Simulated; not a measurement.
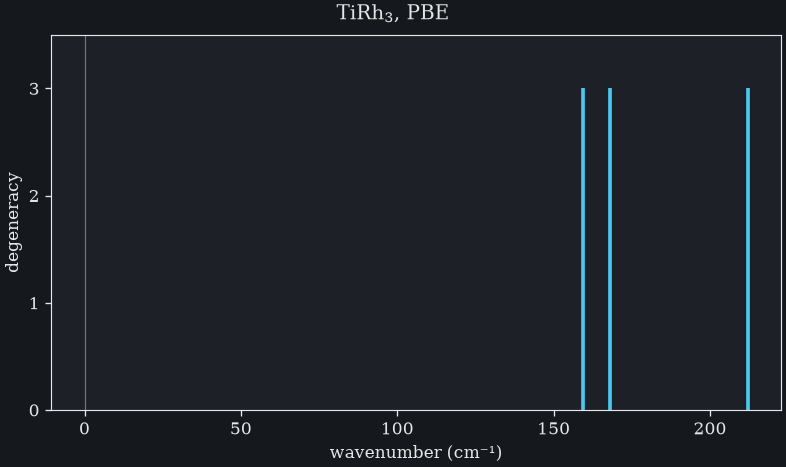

The figure shows the zone-centre optical phonon frequencies (the three acoustic modes are left out) for TiRh₃, space group Pm-3m (No. 221).

The given structure:
```yaml
crystal:
  lattice:
    - [3.85134, 0.00000, 0.00000]
    - [0.00000, 3.85134, 0.00000]
    - [0.00000, 0.00000, 3.85134]
  atoms:
    - { symbol: Ti, position: [0.00000, 0.00000, 0.00000] }
    - { symbol: Rh, position: [0.00000, 0.50000, 0.50000] }
    - { symbol: Rh, position: [0.50000, 0.00000, 0.50000] }
    - { symbol: Rh, position: [0.50000, 0.50000, 0.00000] }
```

How it was computed, with an electronic-structure code: harmonic phonon frequencies at the zone centre with atoms at rest in the given cell, without the long-range term of polar modes, the three translations left out, imaginary frequencies are negative; plane waves with PAW datasets, Γ-centred k mesh. Level: PBE, no spin polarisation.

- wave cutoff: 420 eV
- k mesh: 12×12×12
- occupations: Fermi–Dirac
- smearing width: 0.15 eV
- pressure: 0 GPa
- phonon method: linear response

**What do the frequencies say about stability?**

No frequency is imaginary, so the structure is stable to these displacements (zone-boundary modes weren't tested here).

**What is the highest frequency?**

The highest mode lies at 212.1 cm⁻¹.

**List the optical modes with their degeneracies.**

159.3 (×3), 168.1 (×3), 212.1 (×3) cm⁻¹.

Keep in mind: metal sensitive to the k mesh.

Timing: the PBE phonon run behind this needed 9 min (wall time) on one thread of Intel Xeon Platinum 8259CL (Skylake/Cascade Lake), with a peak memory of 1.9 GiB. Launch command: `dft run input.yaml --threads 1 --pin off --max-ram 2560MiB --backend cpu --events-out ev --progress --plain --runs-dir out`. The host was shared, so the time is rough. The program was a development build.
